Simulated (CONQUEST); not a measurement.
Density-of-states run, with input and output: Au (part 2 of 2)

Continued. System: Au (slab, 14 atoms in the cell). Method: Kohn-Sham DFT of a periodic cell, LDA, PseudoDojo NC LDA, no spin polarisation (CONQUEST 1.3); 7×4×1 k-mesh, fermi-dirac of 0.027 eV. The structure derives from an entry of the Crystallography Open Database. It belongs to a series of runs on one base structure; here: the (0 0 1) slab of Au, cut from the database cell, not relaxed.

Geometry of the input (Å; fractional positions):
```
2.9000  0.0000  0.0000
0.0000  5.0229  0.0000
0.0000  0.0000  29.6400
Au 0.0000  0.6667  0.7470
Au 0.5000  0.1667  0.7470
Au 0.0000  0.3333  0.6646
Au 0.5000  0.8333  0.6646
Au 0.0000  0.6667  0.5823
Au 0.5000  0.1667  0.5823
Au 0.0000  0.3333  0.5000
Au 0.5000  0.8333  0.5000
Au 0.0000  0.6667  0.4177
Au 0.5000  0.1667  0.4177
Au 0.0000  0.3333  0.3354
Au 0.5000  0.8333  0.3354
Au 0.0000  0.6667  0.2530
Au 0.5000  0.1667  0.2530
```

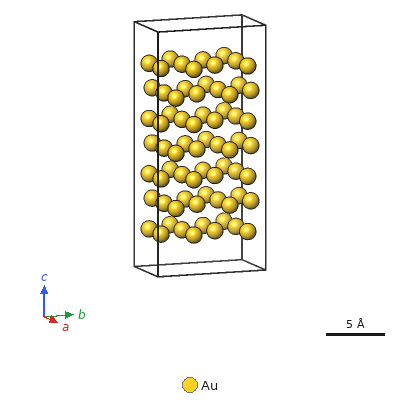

Fig. 1: The input geometry (spheres-only view of the 2 × 2 repeat of the cell, with the vacuum cut short, seen slightly off an axis). An atom can appear more than once, as a periodic image.

Output, continued:
```
          GroundState Energy (E-(1/2)TS)   :     -2065.467349819298306 Ha
          Free Energy (E-TS)               :     -2065.467612018016553 Ha
          DFT Total Energy                 :     -2065.466363148849268 Ha
          Total number of electrons        :       266.000148964654841
    PulayMixSC: Pulay iteration    20 residual:              0.37789E-05
          Harris-Foulkes Energy            :     -2065.467053257941188 Ha
          GroundState Energy (E-(1/2)TS)   :     -2065.467314653709309 Ha
          Free Energy (E-TS)               :     -2065.467576049477884 Ha
          DFT Total Energy                 :     -2065.466408603762375 Ha
          Total number of electrons        :       266.000192049747398
    PulayMixSC: Pulay iteration    21 residual:              0.36313E-05
          Harris-Foulkes Energy            :     -2065.467046643836056 Ha
          GroundState Energy (E-(1/2)TS)   :     -2065.467307938883096 Ha
          Free Energy (E-TS)               :     -2065.467569233930135 Ha
          DFT Total Energy                 :     -2065.466416223775013 Ha
          Total number of electrons        :       266.000190556894665
    PulayMixSC: Pulay iteration    22 residual:              0.36084E-05
          Harris-Foulkes Energy            :     -2065.467007960625779 Ha
          GroundState Energy (E-(1/2)TS)   :     -2065.467269086456326 Ha
          Free Energy (E-TS)               :     -2065.467530212286874 Ha
          DFT Total Energy                 :     -2065.466443239030923 Ha
          Total number of electrons        :       266.000148725840575
    PulayMixSC: Pulay iteration    23 residual:              0.34591E-05
          Harris-Foulkes Energy            :     -2065.466887570114068 Ha
          GroundState Energy (E-(1/2)TS)   :     -2065.467147705099251 Ha
          Free Energy (E-TS)               :     -2065.467407840083979 Ha
          DFT Total Energy                 :     -2065.466537618895927 Ha
          Total number of electrons        :       266.000225864991762
    PulayMixSC: Pulay iteration    24 residual:              0.30258E-05
          Harris-Foulkes Energy            :     -2065.466843346569476 Ha
          GroundState Energy (E-(1/2)TS)   :     -2065.467103264662910 Ha
          Free Energy (E-TS)               :     -2065.467363182756799 Ha
          DFT Total Energy                 :     -2065.466527949829469 Ha
          Total number of electrons        :       266.000218607490353
    PulayMixSC: Pulay iteration    25 residual:              0.27581E-05
          Harris-Foulkes Energy            :     -2065.466811427657831 Ha
          GroundState Energy (E-(1/2)TS)   :     -2065.467071050425602 Ha
          Free Energy (E-TS)               :     -2065.467330673193374 Ha
          DFT Total Energy                 :     -2065.466536042371445 Ha
          Total number of electrons        :       266.000213344442159
    PulayMixSC: Pulay iteration    26 residual:              0.26144E-05
          Harris-Foulkes Energy            :     -2065.466682824304826 Ha
          GroundState Energy (E-(1/2)TS)   :     -2065.466940284354223 Ha
          Free Energy (E-TS)               :     -2065.467197744403620 Ha
          DFT Total Energy                 :     -2065.466614130798916 Ha
          Total number of electrons        :       266.000178088928465
    PulayMixSC: Pulay iteration    27 residual:              0.18161E-05
          Harris-Foulkes Energy            :     -2065.466657447703255 Ha
          GroundState Energy (E-(1/2)TS)   :     -2065.466913901399494 Ha
          Free Energy (E-TS)               :     -2065.467170355095732 Ha
          DFT Total Energy                 :     -2065.466633646782157 Ha
          Total number of electrons        :       266.000210599964930
    PulayMixSC: Pulay iteration    28 residual:              0.12828E-05
          Harris-Foulkes Energy            :     -2065.466643654161999 Ha
          GroundState Energy (E-(1/2)TS)   :     -2065.466899775998627 Ha
          Free Energy (E-TS)               :     -2065.467155897834800 Ha
          DFT Total Energy                 :     -2065.466640179158730 Ha
          Total number of electrons        :       266.000208769985079
    PulayMixSC: Pulay iteration    29 residual:              0.11404E-05
          Harris-Foulkes Energy            :     -2065.466622707163879 Ha
          GroundState Energy (E-(1/2)TS)   :     -2065.466878252717834 Ha
          Free Energy (E-TS)               :     -2065.467133798271789 Ha
          DFT Total Energy                 :     -2065.466646743675483 Ha
          Total number of electrons        :       266.000185659836234
    PulayMixSC: Pulay iteration    30 residual:              0.87863E-06
    PulayMixSC: Reached SCF tolerance of  0.87863E-06 after     30 iterations
      | Number of electrons      =       266.000186
      |* band energy as 2Tr[K.H] =      -356.034654622496760 Ha
      |  screened ion-ion energy =     -1636.158061738693732 Ha
      |  Ha correction           =        17.516796660149659 Ha
      |  XC correction           =       -90.790726698951772 Ha
      | GS Energy as E-(1/2)TS   =     -2065.466878252717834 Ha
      | Free Energy as E-TS      =     -2065.467133798271789 Ha
      |* Harris-Foulkes energy   =     -2065.466622707163879 Ha
      |* DFT total energy        =     -2065.466646743675483 Ha
      |  estimated accuracy      =         0.000024036511604 Ha
    get_E_and_F: Change in energy during last step of electronic optimisation:  0.20947E-04

    BIBLIOGRAPHY: Please consider citing the following references in the conquest.bib file

    CONQUEST:         Bowler2002pt, Miyazaki2004, Nakata2020
    Basis:            Bowler2019
    DM:               Bowler:2006xr
    Pseudopotentials: Hamann2013, Bowler2019
    XC references from LibXC:
      P. A. M. Dirac.,  Math. Proc. Cambridge Philos. Soc. 26, 376 (1930)
```

File coords.dat:
```
    5.4802027568     0.0000000000     0.0000000000
    0.0000000000     9.4919896124     0.0000000000
    0.0000000000     0.0000000000    56.0114823339
14
  0.0000000000   6.3279930781  41.8385364130 1 T T T
  2.7401013784   1.5819982719  41.8385364130 1 T T T
  0.0000000000   3.1639965343  37.2276046457 1 T T T
  2.7401013784   7.9099913405  37.2276046457 1 T T T
  0.0000000000   6.3279930781  32.6166729343 1 T T T
  2.7401013784   1.5819982719  32.6166729343 1 T T T
  0.0000000000   3.1639965343  28.0057411670 1 T T T
  2.7401013784   7.9099913405  28.0057411670 1 T T T
  0.0000000000   6.3279930781  23.3948093996 1 T T T
  2.7401013784   1.5819982719  23.3948093996 1 T T T
  0.0000000000   3.1639965343  18.7838776882 1 T T T
  2.7401013784   7.9099913405  18.7838776882 1 T T T
  0.0000000000   6.3279930781  14.1729459209 1 T T T
  2.7401013784   1.5819982719  14.1729459209 1 T T T
```

File PostProcessCQ.log:
```
CONQUEST charge density conversion and STM image simulation

D. R. Bowler (UCL) and A. Nakata (NIMS)

  Creating projected density of states (pDOS); also generating DOS

  Calculating density of states (DOS)
    Reading k-points from eigenvalues file, not setting from input file
    Fermi level:     -0.18608 Ha   (=    -5.064 eV)
  Reading bands between   -0.100E+13Ha and    0.100E+13Ha
  Bands     1 to   182 were written out by CONQUEST
  DOS lower limit set by user:     -0.78610 Ha
  DOS upper limit set by user:      0.21390 Ha
  Sigma set by user:     0.002000 Ha
  Dividing DOS into   301 bins of width     0.003387 Ha
 iDOS_low is    55.999999977599543
  DOS between      -0.794 Ha and Ef integrates to      154.004 electrons
  DOS between      -0.794 Ha and       0.222 Ha integrates to      199.929 electrons

  Calculating projected density of states (DOS)
    Resolving in l
    Producing pDOS for all atoms in cell
  Opening block file: hilbert_make_blk.dat
  Original run on        1 processors
  Results of integrating pDOS between      -0.794 and       0.222 Ha (electrons per atom).
       Atom       Total        l=0        l=1        l=2
          1      11.029      0.960      0.415      9.654
          2      11.029      0.960      0.415      9.654
          3      10.975      0.874      0.493      9.608
          4      10.975      0.874      0.493      9.608
          5      10.998      0.886      0.512      9.600
          6      10.998      0.886      0.512      9.600
          7      10.998      0.884      0.514      9.600
          8      10.998      0.884      0.514      9.600
          9      10.998      0.886      0.512      9.600
         10      10.998      0.886      0.512      9.600
         11      10.975      0.874      0.493      9.608
         12      10.975      0.874      0.493      9.608
         13      11.029      0.960      0.415      9.654
         14      11.029      0.960      0.415      9.654
  Integrated pDOS:     154.004 electrons
```

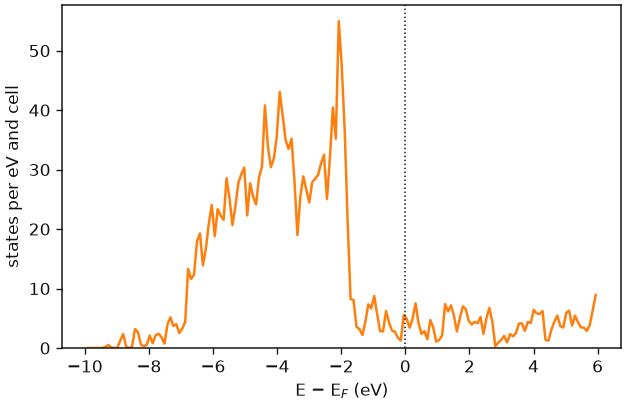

Fig. 2: Density of states from the levels on the mesh of the run, whose fine structure reflects that mesh, with energies from the Fermi level of the run. At the top of the window the curve may fall because the computed bands end.

Results in brief:

| quantity | value |
| --- | --- |
| outcome | converged |
| electrons treated | 266 |
| free energy | −56204.2240 eV |
| gap on the k-point mesh | none (metallic) |
| hardware | 1 thread of INTEL XEON PLATINUM @ 2.10GHz (Emerald Rapids), 24 GiB of memory available, shared host |
| wall time | 2.7 min |
| peak memory | 1.4 GiB |

Remarks:

Points of doubt noted for this run: small atomic basis. Spin–orbit coupling is left out, which matters for Au.
